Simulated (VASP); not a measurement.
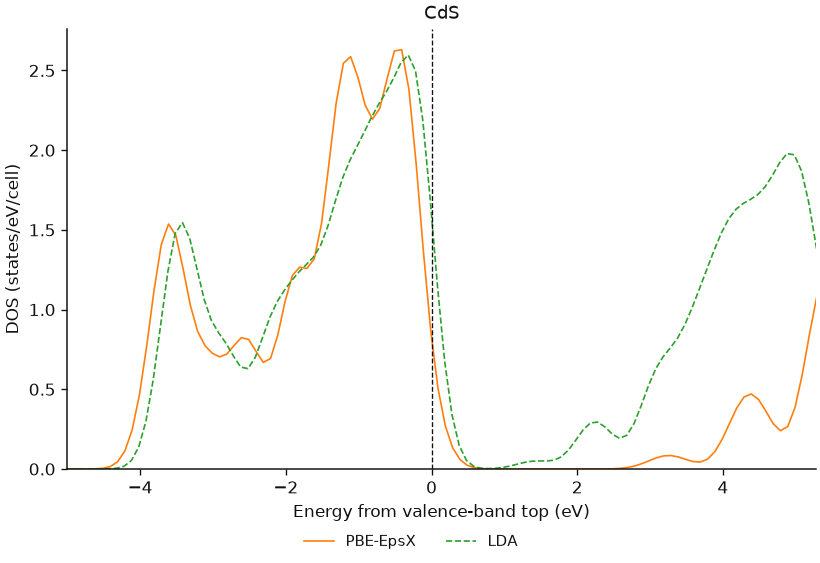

Total densities of states of CdS, space group P3m1, 2 atoms in the cell (a = 4.261 Å, c = 5.804 Å (hexagonal axes)), by two methods on the same cell. The DOS curves are built from the levels of the k mesh with Gaussians 0.55 eV wide, which also blur the band edges; ripples of that width can come from the mesh. Each is counted from its own valence-band top.

Question: How do the methods compare?

Answer: PBE-EpsX gives a gap of 3.07 eV and LDA gives a gap of 1.28 eV.

Settings. PBE-EpsX: a hybrid whose share of exact exchange is set to 1/ε∞, VASP PAW PBE potentials, release 64 (Cd, S), no spin polarisation, no spin-orbit coupling, 6×6×4 k mesh, 520 eV cutoff, Gaussian smearing of 0.02 eV (VASP 6.6.1). LDA: VASP PAW LDA potentials, release 64 (Cd, S), no spin polarisation, no spin-orbit coupling, 8×8×6 k mesh, 520 eV cutoff, Gaussian smearing of 0.02 eV (VASP 6.6.1).

Gaps are the smallest over all k points computed. The usual form of CdS is wurtzite or zincblende. The cell was derived from a database entry in an earlier step, so it needn't be the measured one. PBE-EpsX: the PAW data sets were made with another functional. LDA, GGA and most meta-GGA functionals understate gaps.

Wall time of the runs with 2 atoms in the input: LDA band structure, 98 s on one MPI rank of Intel Xeon Platinum 8488C (Sapphire Rapids); PBE-EpsX band structure, 58 min on one MPI rank of Intel Xeon Platinum 8375C (Ice Lake). Launch command: `mpirun -np 1 vasp_std > vasp.out`. This isn't a like-for-like benchmark. The hosts were shared with other jobs.
